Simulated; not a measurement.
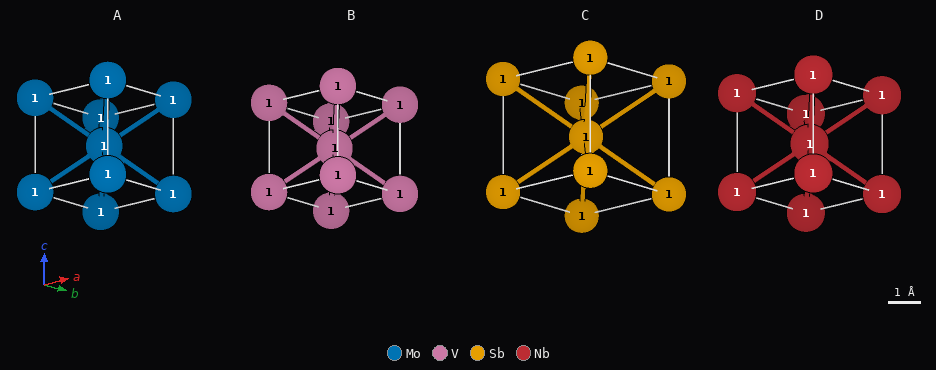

One structure type (space group Im-3m for the parent) with different elements on its sites, each relaxed in cell and atoms to zero pressure (within 0.1 GPa). Style: ball-and-stick. Shown: the conventional cell (2 times the calculation's cell), from a free direction. Lengths and directions refer to the drawn axes.

These are results of DFT r2SCAN, scalar-relativistic, plane waves, PAW, not measurements. Set-up: plane-wave cutoff 500 eV; occupations gaussian; smearing width 0.1 eV. The k-mesh is chosen for each cell (18×18×18, 20×20×20, 16×16×16). Spin polarisation is switched on in some of the runs only.

Question: Give the formulas, and rank the crystals by volume per atom, smallest first.

Answer: B = V (13.3 Å³), A = Mo (15.6 Å³), D = Nb (18.0 Å³), C = Sb (27.0 Å³).

Question: Which have a band gap?

Answer: Mo: metallic; V: metallic; Sb: metallic; Nb: metallic.

Timing: 4 of the runs behind this (r2SCAN cell relaxation) needed 38 to 74 s of wall time each, on 1 to 2 threads (processor not recorded). The program was a development build.
